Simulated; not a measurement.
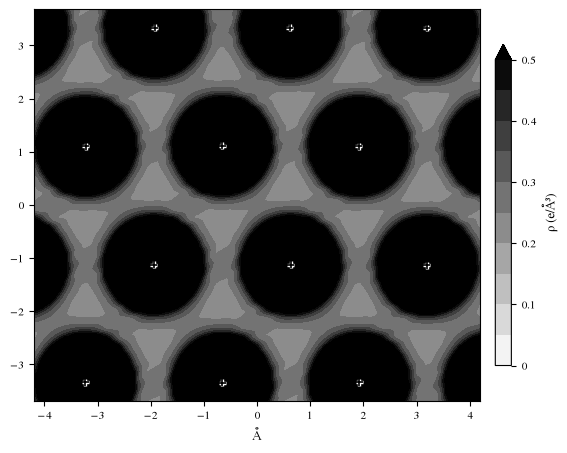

The valence charge density (pseudo) on a plane through atoms (crosses mark nuclei in the plane).

All numbers below come from DFT PBE, scalar-relativistic, plane waves, PAW.

Candidates:
A. LiGaO$_{2}$, a = 5.46 Å, b = 6.44 Å, c = 5.08 Å, α = 90.00°, β = 90.00°, γ = 90.00°. Space group Pna2₁.
B. Cu (cell with a defect), a = 7.70 Å, b = 7.70 Å, c = 7.70 Å, α = 60.00°, β = 60.00°, γ = 60.00°. Computed without spin polarisation.
C. IrO$_{2}$, a = 4.53 Å, b = 4.53 Å, c = 3.18 Å, α = 90.00°, β = 90.00°, γ = 90.00°. Space group P4₂/mnm; computed without spin polarisation.

Which candidate gave the map?

Answer. Candidate B: Cu on the (010) plane of the calculation cell, which holds Cu. Cu–Cu (2.54 Å): ρ at the midpoint is about 0.27 e/Å³.

Run times: 3 timed runs behind this (inputs of 6 to 26 atoms) took 27 to 50 s of wall time each, on 2 to 8 threads of Arm Neoverse V2. The hosts were shared with other jobs. The program was a development build.
